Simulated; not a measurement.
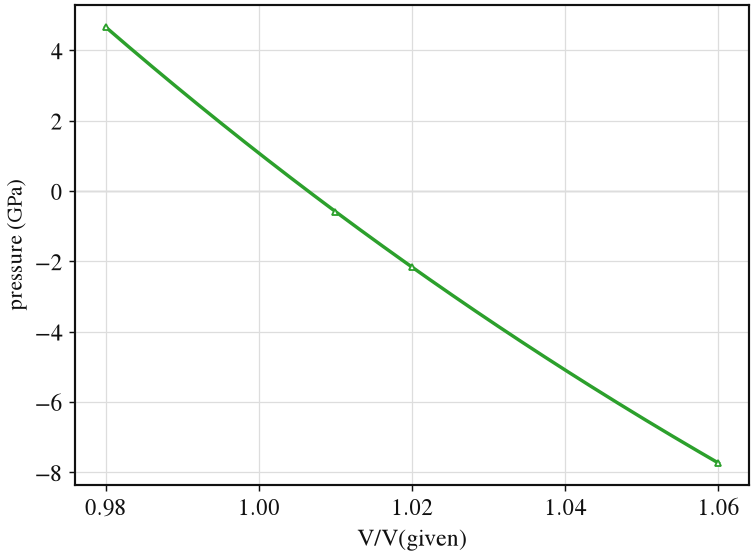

The plot gives the computed pressure against V/V(given) for SiO₂, space group I-42d (No. 122).

Starting cell:
```xyz
6
Lattice="-2.3740 2.3740 3.7440 2.3740 -2.3740 3.7440 2.3740 2.3740 -3.7440" Properties=species:S:1:pos:R:3 pbc="T T T"
Si    0.0000    0.0000    0.0000
Si    0.0000    2.3740    1.8720
O     1.1870    2.9599    2.8080
O     0.5859    1.1870    0.9360
O    -1.1870    1.7881    2.8080
O    -0.5859    3.5610    0.9360
```

Method: periodic Kohn-Sham DFT of a crystal at fixed atoms, scaled to the stated factor times the given cell; pressure positive in compression. Level: PBEsol.

method frozen-core PAW; relativity scalar; k mesh 7×7×7; occupations Fermi–Dirac; smearing width 0.03 eV; wave cutoff 420 eV; PAW set soft_2.

V(given) is 14.07 Å³/atom.

From this curve and the settings, what does the calculation give for the largest field gradient Vzz at the same points?

The largest field gradient Vzz rises from 8.462 1e21 V/m² at V/V(given) 0.98 to 9.638 1e21 V/m² at 1.06.

| V/V(given) | largest field gradient Vzz (1e21 V/m²) |
| --- | --- |
| 0.98 | 8.462 |
| 1.01 | 8.919 |
| 1.02 | 9.067 |
| 1.06 | 9.638 |

Caveats: PAW files made with PBE; the atomic fractions, and in a volume scan the shape, are frozen while scaling, which makes layered, chain and framework solids too stiff.

Run times: 4 timed runs behind this (inputs of 6 atoms) needed 4.2 to 6.1 s of wall time each, on 2 threads of Arm Neoverse V2. Launch command: `dft run input.yaml --threads 2 --pin off --max-ram 8192MiB --backend cpu --events-out ev --progress --plain --runs-dir out`. The hosts were shared with other jobs. The program was a development build.
